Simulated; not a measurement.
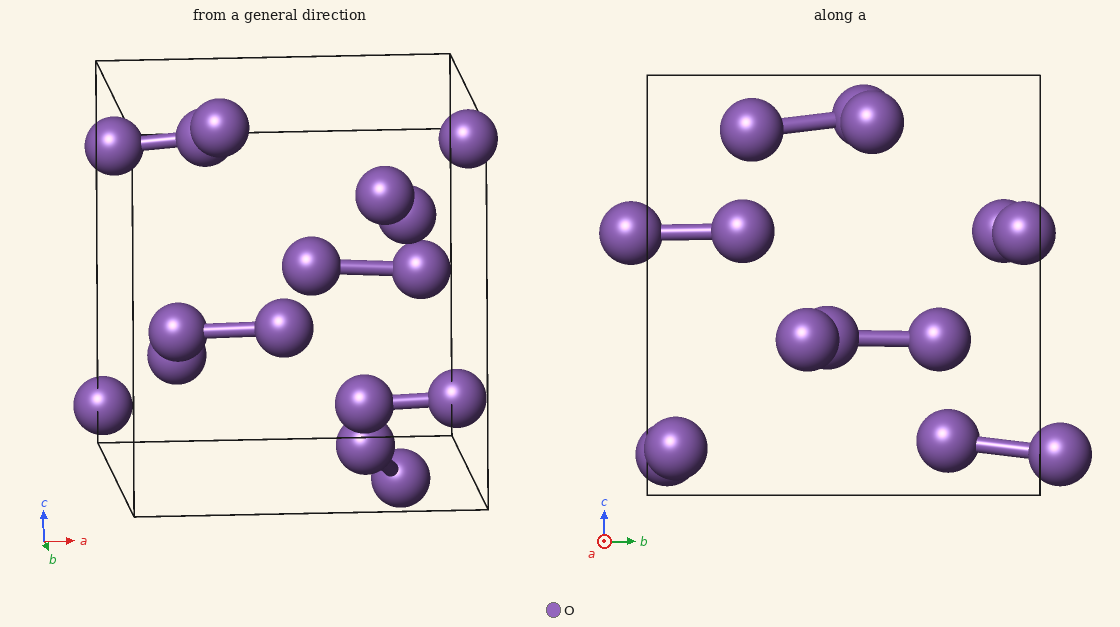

A ball-and-stick rendering, viewed from a general direction and along the a axis. The parallelepiped is the conventional unit cell.

Unit-cell dimensions: a = 4.705 Å, b = 4.825 Å, c = 5.160 Å, α = 90.00°, β = 90.30°, γ = 90.00°.

Question: How many atoms count towards one cell?

Answer: 12 (oxygen), counting shared atoms by their share.

Question: Identify the space group.

Answer: P2_1 (No. 4).

Question: Describe the connectivity.

Answer: The bonds build separate O3 groups.

The cell started as a structure listed in the Materials Project. The cell was then strained or its atoms displaced on purpose. An electronic-structure calculation with the program was run on it.

At this level of theory the cell isn't at rest (force components up to 4.5 eV/Å), so its distances can differ from those at equilibrium, the more so the softer the solid.

Timing: the PBEsol single point behind this (12 atoms in its input) took 80 s (wall time) on 2 threads of Arm Neoverse N1, with a peak memory of 0.53 GiB. The host was shared, and the program was a development build.
